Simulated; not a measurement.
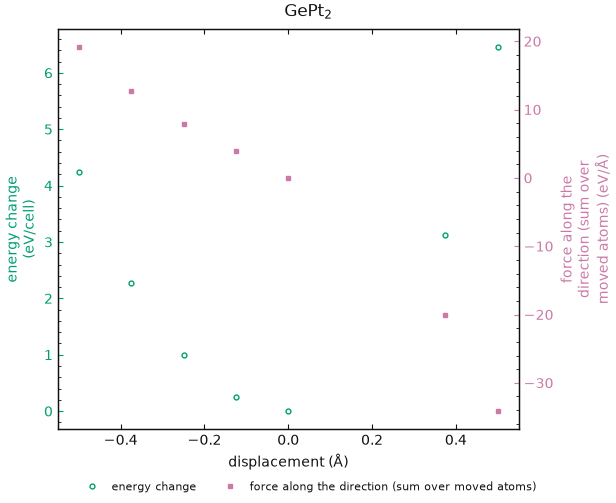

Plotted: energy change and force along the direction (sum over moved atoms) against displacement for GePt₂, space group P-62m (No. 189).

The given structure:
```yaml
crystal:
  lattice:
    - [6.76073, 0.00000, 0.00000]
    - [-3.38036, 5.85496, 0.00000]
    - [0.00000, 0.00000, 3.45868]
  atoms:
    - { symbol: Ge, position: [0.66667, 0.33333, 0.00000] }
    - { symbol: Ge, position: [0.33333, 0.66667, 0.00000] }
    - { symbol: Ge, position: [0.00000, 0.00000, 0.50000] }
    - { symbol: Pt, position: [0.62294, 0.00000, 0.50000] }
    - { symbol: Pt, position: [0.37706, 0.37706, 0.50000] }
    - { symbol: Pt, position: [0.00000, 0.62294, 0.50000] }
    - { symbol: Pt, position: [0.00000, 0.28491, 0.00000] }
    - { symbol: Pt, position: [0.71509, 0.71509, 0.00000] }
    - { symbol: Pt, position: [0.28491, 0.00000, 0.00000] }
```

How it was computed, with an electronic-structure code: all atoms of one element of a crystal moved along a line, all else fixed, by plane-wave density functional theory with PAW datasets, free energies less that of the undisturbed cell; scalar-relativistic. Level: PBEsol, no spin polarisation.

wave cutoff 420 eV; k mesh 6×6×12; occupations Gaussian; smearing width 0.15 eV; k shift (0, 0, 0) (mesh steps); start relaxed; moved element Ge; direction (0.9932, −0.1165, 0) (Cartesian unit vector).

The points at displacement 0.125 Å and 0.250 Å are left out of the plot. What values does the calculation give there?

| displacement (Å) | energy change (eV/cell) | force along the direction (sum over moved atoms) (eV/Å) |
| --- | --- | --- |
| 0.125 | 0.28 | −4.7 |
| 0.250 | 1.23 | −10.9 |

Timing: 9 of the runs behind this (PBEsol single point; inputs of 9 atoms) took 30 to 92 s of wall time each (median 61 s), on 2 threads of Intel Xeon at 2.7 GHz. Launch command: `dft run input.yaml --threads 2 --pin off --max-ram 5120MiB --backend cpu --events-out ev --progress --plain --runs-dir out`. The hosts were shared, and the program was a development build.
